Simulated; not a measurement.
# Run report: LuP$_{5}$, band-structure calculation

- system: LuP$_{5}$ (P2₁/m, 12 atoms in the cell)
- method: DFT PBE, scalar-relativistic, plane waves, PAW, no spin polarisation

The structure derives from a Materials Project entry.

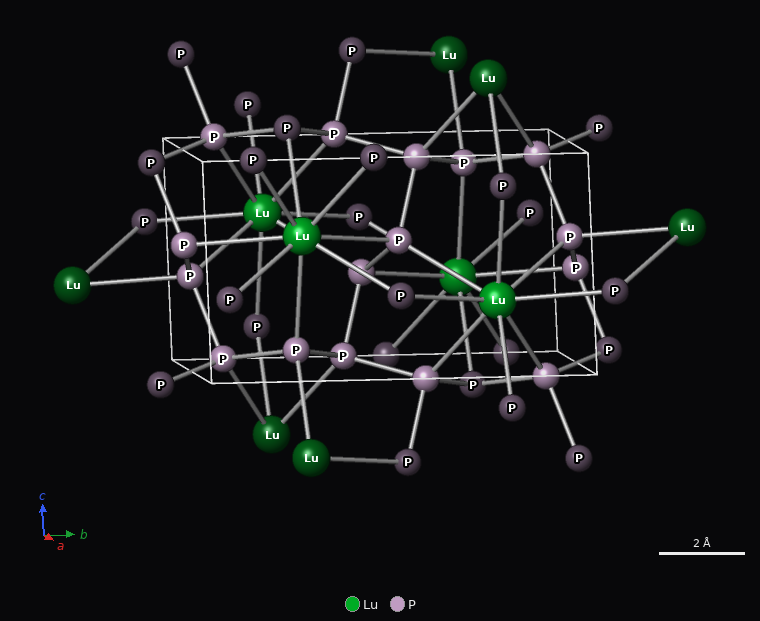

The structure as given in the input (ball-and-stick view of the cell of the calculation, seen slightly off an axis; neighbours outside the cell are drawn fainter).

### Input file
```yaml
crystal:
  lattice:
    - [4.9067685892, 0.0, 0.0033605986]
    - [0.0, 9.3241808683, 0.0]
    - [-1.1407639301, 0.0, 5.172360996]
  atoms:
    - { symbol: Lu, position: [1.0007406336, 0.75, 0.3458151647] }
    - { symbol: Lu, position: [-0.0007406336, 0.25, 0.6541848353] }
    - { symbol: P, position: [0.267835963, 0.75, 0.8881386999] }
    - { symbol: P, position: [0.732164037, 0.25, 0.1118613001] }
    - { symbol: P, position: [0.616841613, 0.5940133813, 0.957445254] }
    - { symbol: P, position: [0.383158387, 0.0940133813, 0.042554746] }
    - { symbol: P, position: [0.383158387, 0.4059866187, 0.042554746] }
    - { symbol: P, position: [0.616841613, 0.9059866187, 0.957445254] }
    - { symbol: P, position: [0.7185179942, 0.5279401497, 0.5941031258] }
    - { symbol: P, position: [0.2814820058, 0.0279401497, 0.4058968742] }
    - { symbol: P, position: [0.2814820058, 0.4720598503, 0.4058968742] }
    - { symbol: P, position: [0.7185179942, 0.9720598503, 0.5941031258] }
basis:
  ecutwfc: 420
  ecutrho_ratio: 4
kpoints:
  mp_grid: { grid: [6, 4, 6] }
  band_path:
    path:
      - [0.0, 0.0, 0.0]
      - [0.0, 0.5, 0.0]
      - [0.0, 0.5, 0.5]
      - [0.0, 0.0, 0.5]
      - [0.0, 0.0, 0.0]
      - [-0.5, 0.0, 0.5]
      - [-0.5, 0.5, 0.5]
      - [0.0, 0.5, 0.0]
      - [-0.5, 0.5, 0.0]
      - [-0.5, 0.0, 0.0]
      - [0.0, 0.0, 0.0]
    npoints: 10
hamiltonian:
  xc: pbe
scf:
  occupations: { method: gaussian, width: 0.05 }
  n_extra_bands: 33
output:
  forces: true
  stress: true
  eigenvalues: true
  populations: true
  hubbard: { sites: [{ species: Lu, l: f }] }
  dos: { projected: true, de: 0.02, nscf_kmesh: { grid: [9, 6, 9] } }
  bader: false
  write_density: true
  write_potential: true
  elf: true
  volumetric_format: npy
```

Hardware: 4 threads of Arm Neoverse V1, 24 GiB of memory available, shared host.

Run as:
```bash
dft run input.yaml --threads 4 --pin off --max-ram 8192MiB --backend cpu --events-out ev --progress --plain --runs-dir out
```

### Log
```
Lu: projections on atomic orbitals take those of the free atom [Kr 4d10] 4f14 5s2 5p6 5d1 6s2, of charge +0.00 (hamiltonian.pseudopotentials.projection_atoms); the dataset's partial waves leave at most 5.1e-5 of an orbital's norm unspanned inside its sphere
scf.n_extra_bands = 33 over 50 filled bands (N_el = 100.0): the run solves 83 bands
Engine: dft, aarch64-unknown-linux-gnu
Pseudopotentials: kind: paw
Pseudopotential: Lu, paw, valence charge 25, recommended cutoff 420 eV (normal), Lu.paw
Pseudopotential: P, paw, valence charge 5, recommended cutoff 420 eV (normal), P.paw
Functional definition: PBE
  parameter kappa = 0.804
  parameter beta = 0.06672455060314922
  exchange = pbe_x(kappa = kappa, mu = beta*pi^2/3)
  correlation = pbe_c(beta = beta)
Crystal: 12 atoms, lattice volume = 236.680 Å³
Basis set: ecut = 420 eV, 4629 PW (Γ), exchange–correlation on 72×128×72 points (8 copies of the dense FFT grid, shifted against one another)
Bands: 83, of which v1, the nominal top of the filled ones, is band 50 counted from 1 (49 counted from 0)
Symmetry: 4 space group operations
Space group: P21/m (ITA 11), of the structure as read, at distance tolerance 6.2e-5 Å
k-points: 60 of 144
Non-local potential: Lu, projectors of the file, l = 0: 3, l = 1: 2, l = 2: 2, l = 3: 3
Non-local potential: P, projectors of the file, l = 0: 2, l = 1: 2, l = 2: 2
PAW form: soft (Blöchl's): semilocal exchange-correlation on the pseudo side does not see the compensation charge
PAW one-centre angular grid: Lu, 590 points (default); XC on 64 Gauss nodes
PAW one-centre angular grid: P, 110 points (default); XC on 64 Gauss nodes
Initial density: superposition of atomic densities (neutral atoms: chi_scale 0, normalization atom), corrected by the library's trained network
Initial wavefunctions: pseudopotential atomic-orbital guess
Functional: x = pbe(κ = 0.804, μ = 0.2195149727645171), c = pbe(β = 0.06672455060314922)
SCF iter   1: F=—  HF=-37027.922883 eV  |F-HF|=—  |Δ(HF+E_count)|=         —  Δρ=3.01e-3  dr2=3.03e-2  ethr=1.77e-3  ⟨swp⟩=8.2  Hψ=26289  notcnv=0  defer=726
preconditioner: auto → Resta (q_TF=auto, 2.363 Å⁻¹)  ε∞=5.4  [insulator: Δε(μ)=0.215 eV  Ē_g=10.487 eV  σ=0.050 eV  W_gap=1.00  n_scr=46 (ndim 8)  ℏωp=22.1 eV  f_vac=0.000  D(μ)=0.00/eV (n_scr^D=0)  ε∞_Penn≈5.4]
SCF iter   2: F=—  HF=-37027.922451 eV  |F-HF|=—  |Δ(HF+E_count)|=   4.32e-4  Δρ=1.65e-3  dr2=6.30e-3  ethr=3.03e-5  ⟨swp⟩=2.0  Hψ=7921  notcnv=0  defer=1232
SCF iter   3: F=—  HF=-37027.923252 eV  |F-HF|=—  |Δ(HF+E_count)|=   8.01e-4  Δρ=4.51e-4  dr2=6.34e-4  ethr=6.30e-6  ⟨swp⟩=2.0  Hψ=5708  notcnv=0  defer=1232
SCF iter   4: F=—  HF=-37027.923439 eV  |F-HF|=—  |Δ(HF+E_count)|=   1.86e-4  Δρ=3.39e-4  dr2=2.05e-4  ethr=6.34e-7  ⟨swp⟩=2.0  Hψ=6336  notcnv=0  defer=1232
SCF iter   5: F=—  HF=-37027.923290 eV  |F-HF|=—  |Δ(HF+E_count)|=   1.49e-4  Δρ=1.33e-4  dr2=4.82e-5  ethr=2.05e-7  ⟨swp⟩=2.0  Hψ=6335  notcnv=0  defer=1232
SCF iter   6: F=—  HF=-37027.923460 eV  |F-HF|=—  |Δ(HF+E_count)|=   1.71e-4  Δρ=3.16e-5  dr2=3.38e-6  ethr=4.82e-8  ⟨swp⟩=2.0  Hψ=5377  notcnv=0  defer=1232
SCF iter   7: F=—  HF=-37027.923462 eV  |F-HF|=—  |Δ(HF+E_count)|=   1.91e-6  Δρ=9.93e-6  dr2=3.82e-7  ethr=3.38e-9  ⟨swp⟩=2.0  Hψ=6048  notcnv=0  defer=1232
SCF iter   8: F=-37027.923462 eV  HF=-37027.923462 eV  |F-HF|=2.77e-9  |Δ(HF+E_count)|=   1.32e-7  Δρ=2.23e-6  dr2=1.70e-8  ethr=1.00e-10  ⟨swp⟩=20.8  Hψ=48358  notcnv=0
SCF 1 converged in 8 iterations: F = -37027.923462 eV  dr2 = 1.70e-8
  greatest PAW one-centre occupation: 0.998 electrons in one spin orbital (limit 2), on the Lu atom at site 1 (counted from 0), in its partial waves of l = 0
NSCF: frozen V_eff on 101 k-points
NSCF: frozen V_eff on 164 k-points
SCF converged after 8 iterations
Free energy (F): -37027.923462 eV
Harris-Foulkes:  -37027.923462 eV  (|F-HF|=2.77e-9)
Internal energy: -37027.923446 eV  (E = F + TS)
E sigma→0 (E₀):  -37027.923454 eV
Entropy (-TS):   -0.000016 eV (-0.001 meV/atom)
Fermi energy:    9.157734 eV
--- Per-component energies (eV) ---
  E_band       = -80.578175
  E_kinetic    = 1542.517603
  E_local      = -17054.029981  (includes V_loc(G=0)·N_el)
  E_nonlocal   = 1488.715538
  E_hartree    = 7218.158591
  E_xc         = -1054.292314
  E_vxc        = -1128.258392  (∫ρ·V_xc dr)
  E_paw        = -20439.661242  (= ΣΔE_a)
  E_vpaw       = 634.160711  (= ΣTr[D̂ρ^β])
  E_aug_tail   = 0.000097  (compensation charges beyond the density's cutoff)
  E_ewald      = -8729.331738
  E_smearing   = -0.000016  (= −TS)
  E_closure    = -0.000000  (closes the sum)
  Σ components = -37027.923462   (vs F -37027.923462, Δ=0.00e0)
--- Forces (eV/Å), atoms counted from 1 ---
  atom   1  Lu     0.00050407     0.00000000     0.00767802
  atom   2  Lu    -0.00050407     0.00000000    -0.00767802
  atom   3  P     -0.00398110     0.00000000     0.00175232
  atom   4  P      0.00398110     0.00000000    -0.00175232
  atom   5  P     -0.00033390    -0.00091947    -0.00209391
  atom   6  P      0.00033390    -0.00091947     0.00209391
  atom   7  P      0.00033390     0.00091947     0.00209391
  atom   8  P     -0.00033390     0.00091947    -0.00209391
  atom   9  P      0.00051121    -0.00104778    -0.00300864
  atom  10  P     -0.00051121    -0.00104778     0.00300864
  atom  11  P     -0.00051121     0.00104778     0.00300864
  atom  12  P      0.00051121     0.00104778    -0.00300864
  max |Σ_I F_I| component: 8.67e-19 eV/Å
--- Stress (GPa, compression-positive) ---
        0.000551       0.000000      -0.002801
        0.000000      -0.026360       0.000000
       -0.002801       0.000000      -0.000602
  P = ⅓ Tr σ = -0.0088 GPa (-0.088 kbar)
--- Band table (eV; the first three rows and the last of 60) ---
  k-point 0: bands = ["-46.8262", "-46.8262", "-17.5994", "-17.5984", "-17.4702", "-17.4697", "-17.4505", "-17.4413", "-5.6244", "-4.6911", "-3.6732", "-1.9868", "-1.2643", "-0.9281", "-0.4030", "0.5838", "2.2907", "2.6455", "3.6992", "3.7596", "3.8683", "4.2163", "4.3330", "4.3765", "4.3770", "4.3924", "4.3972", "4.4148", "4.4156", "4.4299", "4.4320", "4.4343", "4.4354", "4.4614", "4.4659", "4.4714", "4.6713", "5.1523", "5.1779", "5.2658", "5.4650", "5.9549", "6.5063", "6.7524", "7.1871", "7.5403", "7.7259", "7.7343", "8.4874", "8.5247", "9.5127", "10.6609", "10.7079", "10.8156", "11.3825", "11.5472", "11.9650", "12.7372", "12.7468", "12.8007", "13.0378", "13.0691", "13.2323", "13.5755", "13.9238", "14.0964", "14.4759", "14.5469", "14.5798", "15.2462", "15.2716", "15.3757", "15.6376", "16.4186", "16.4688", "16.5043", "16.8163", "17.4335", "17.6176", "17.6897", "17.9517", "18.3065", "18.5666"]
  k-point 1: bands = ["-46.8262", "-46.8262", "-17.5994", "-17.5984", "-17.4713", "-17.4708", "-17.4503", "-17.4414", "-5.5289", "-4.5782", "-3.7185", "-2.1869", "-2.0041", "-0.3163", "-0.2721", "0.6423", "2.1419", "2.3876", "3.6925", "3.9030", "4.1049", "4.2271", "4.3431", "4.3630", "4.3875", "4.3904", "4.3988", "4.4111", "4.4124", "4.4206", "4.4383", "4.4412", "4.4434", "4.4580", "4.5108", "4.5180", "4.7103", "4.8669", "5.0385", "5.2862", "6.0298", "6.1124", "6.3692", "6.8738", "7.4750", "7.5300", "7.8196", "7.8627", "8.2804", "8.3245", "9.8113", "10.2163", "10.3901", "11.0767", "11.3640", "11.6966", "12.2486", "12.4926", "12.7438", "12.7454", "12.7858", "13.0629", "13.4638", "13.6079", "13.6412", "13.7465", "13.8695", "14.4027", "14.8242", "15.0912", "15.2885", "15.2911", "15.5851", "16.0824", "16.3159", "16.4624", "16.8269", "17.1648", "17.7299", "17.9746", "18.1282", "18.6807", "18.6859"]
  k-point 2: bands = ["-46.8262", "-46.8262", "-17.5993", "-17.5985", "-17.4733", "-17.4730", "-17.4498", "-17.4415", "-5.2849", "-4.2522", "-3.9085", "-2.8489", "-2.4615", "-0.2031", "0.4146", "0.8449", "1.7037", "1.7869", "3.7880", "4.0452", "4.0490", "4.3078", "4.3559", "4.3692", "4.3850", "4.3971", "4.3971", "4.4062", "4.4141", "4.4247", "4.4400", "4.4405", "4.4475", "4.4582", "4.4639", "4.6050", "4.9444", "5.1791", "5.5014", "5.5719", "5.9489", "6.0544", "6.5130", "7.0105", "7.4312", "7.7112", "8.0600", "8.1014", "8.1803", "8.4320", "9.6335", "9.9832", "10.1834", "11.0796", "11.4704", "11.6945", "11.7713", "12.0018", "12.3526", "12.5596", "12.7275", "13.0180", "13.1896", "13.2730", "13.5667", "14.0320", "14.1642", "14.1879", "14.7114", "14.9161", "15.1412", "15.1426", "15.8234", "15.9914", "16.3866", "16.4522", "16.7503", "16.7620", "17.3231", "17.6972", "18.1857", "18.2895", "18.5074"]
  k-point 59: bands = ["-46.8262", "-46.8262", "-17.6032", "-17.6032", "-17.4738", "-17.4738", "-17.4447", "-17.4447", "-4.6148", "-4.6148", "-3.3500", "-3.3500", "-1.5574", "-1.5574", "0.1777", "0.1777", "0.9307", "0.9307", "3.9554", "3.9554", "4.3155", "4.3155", "4.3835", "4.3835", "4.3923", "4.3923", "4.4009", "4.4009", "4.4080", "4.4080", "4.4406", "4.4406", "4.4590", "4.4590", "4.5215", "4.5215", "5.0308", "5.0308", "6.2338", "6.2338", "6.4207", "6.4207", "6.9567", "6.9567", "7.7284", "7.7284", "8.0297", "8.0297", "8.6309", "8.6309", "11.4325", "11.4325", "11.6856", "11.6856", "12.1963", "12.1963", "12.2278", "12.2278", "12.5760", "12.5760", "12.6476", "12.6476", "12.9692", "12.9692", "13.5838", "13.5838", "14.1929", "14.1929", "14.6706", "14.6706", "14.7914", "14.7914", "15.3770", "15.3770", "15.7442", "15.7442", "16.3944", "16.3944", "16.7344", "16.7344", "17.0782", "17.0782", "17.6197"]
--- Löwdin populations: 12 sites ---
  site symbol       q [e]
     0     Lu     24.5945
     1     Lu     24.5945
     2      P      5.1500
     3      P      5.1500
     4      P      4.8161
     5      P      4.8161
     6      P      4.8161
     7      P      4.8161
     8      P      5.1125
     9      P      5.1125
    10      P      5.1125
    11      P      5.1125
  spilling = 0.007971 (of n_electrons = 100.000000)
--- Occupation matrices: 2 shells (Löwdin-built; ε = 2.00e-2, provisional) ---
  Lu0 f_4F: site group Cs (m)
  Lu0 f_4F -      Tr n = 6.9961  λ = 0.999 0.999 0.999 0.999 1.000 1.000 1.000  [7× z3 0.14 A'(0.57)]
  Lu1 f_4F: site group Cs (m)
  Lu1 f_4F -      Tr n = 6.9961  λ = 0.999 0.999 0.999 0.999 1.000 1.000 1.000  [7× z3 0.14 A'(0.57)]
  Tr n, λ and their labels are of the run-group-symmetrised matrices; stabiliser: 8 of 8 elements of G0×{1,Θ} (closed), max defect 1.2e-15 at τ = 4.2e-3
```

### File populations.tsv
```
# site	symbol	l	j	q
# orbitals = lowdin
# n_electrons = 100.000000
# spilling = 0.007971
# projection_atom_Lu: [Kr 4d10] 4f14 5s2 5p6 5d1 6s2
0	Lu	0_5S	-	1.991080
0	Lu	0_6S	-	0.560788
0	Lu	1_5P	-	5.992033
0	Lu	2_5D	-	2.058319
0	Lu	3_4F	-	13.992240
1	Lu	0_5S	-	1.991080
1	Lu	0_6S	-	0.560788
1	Lu	1_5P	-	5.992033
1	Lu	2_5D	-	2.058319
1	Lu	3_4F	-	13.992240
2	P	0_3S	-	1.567039
2	P	1_3P	-	3.582920
3	P	0_3S	-	1.567039
3	P	1_3P	-	3.582920
4	P	0_3S	-	1.469710
4	P	1_3P	-	3.346351
5	P	0_3S	-	1.469710
5	P	1_3P	-	3.346351
6	P	0_3S	-	1.469710
6	P	1_3P	-	3.346351
7	P	0_3S	-	1.469710
7	P	1_3P	-	3.346351
8	P	0_3S	-	1.547137
8	P	1_3P	-	3.565328
9	P	0_3S	-	1.547137
9	P	1_3P	-	3.565328
10	P	0_3S	-	1.547137
10	P	1_3P	-	3.565328
11	P	0_3S	-	1.547137
11	P	1_3P	-	3.565328
```

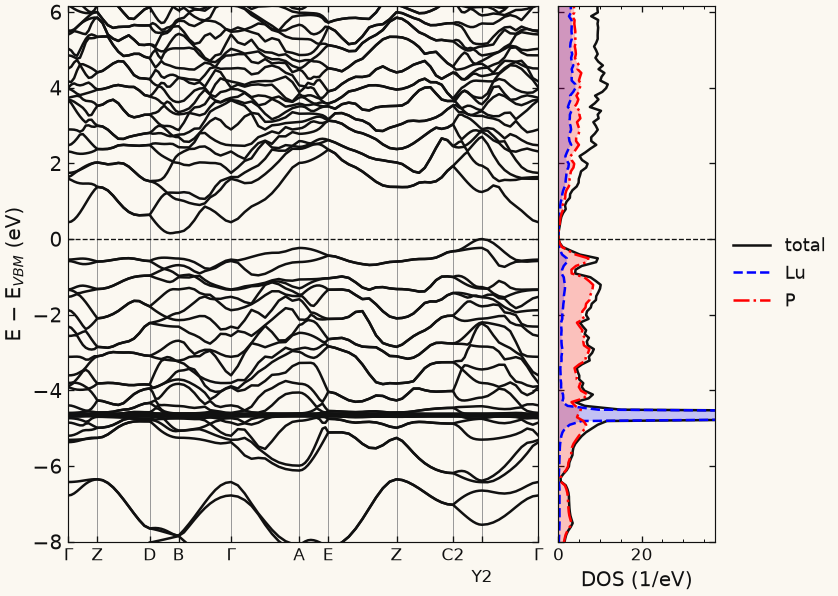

Band structure along Γ–Z–D–B–Γ–A–E–Z–C2–Y2–Γ and density of states (projected on Löwdin-orthogonalised atomic shells), with energies from the valence-band top. There is a gap of 0.15 eV on this path, indirect, from Y2 to between D and B.

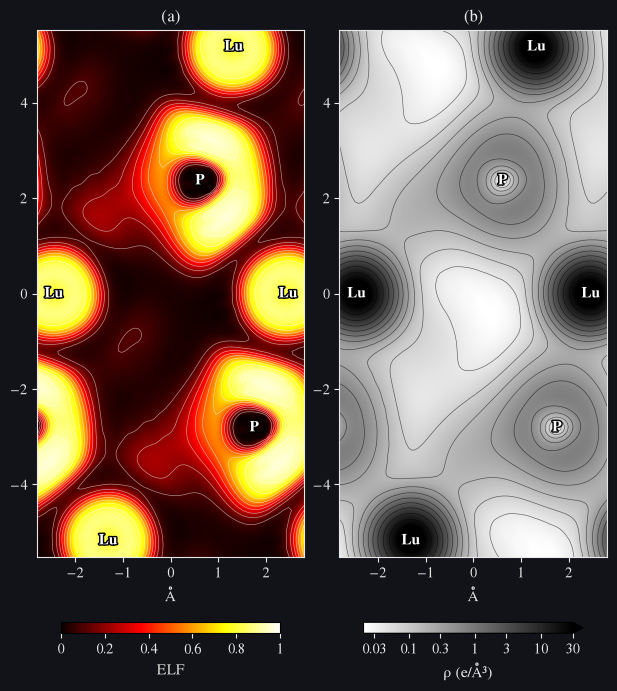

(a) electron localisation function; (b) valence pseudo-density on the (010) plane of the conventional cell. The section cuts through Lu and P sites. Away from the nuclei the density in this plane falls to 0.02 e/Å³ at its lowest. The strong features right at Lu lie inside the PAW spheres (semicore, d or f shells) and say nothing about bonding. The plotted fields are those of the smooth pseudo-waves, so they aren't physical inside the PAW spheres.

### Key numbers

```json
{"quantity": "outcome", "value": "converged"}
{"quantity": "space group (tolerance 0.01 Å)", "value": "P2₁/m (11)"}
{"quantity": "electrons treated", "value": "100"}
{"quantity": "free energy", "value": "−37027.9235 eV"}
{"quantity": "Fermi energy", "value": "9.158 eV"}
{"quantity": "gap on the k-point mesh", "value": "0.18 eV"}
{"quantity": "gap on the band path", "value": "0.15 eV"}
{"quantity": "pressure", "value": "−0.01 GPa"}
{"quantity": "largest force (length of the vector)", "value": "0.008 eV/Å"}
{"quantity": "wall time", "value": "1.7 min (CPU time 6.8 min)"}
{"quantity": "peak memory", "value": "2.1 GiB"}
```
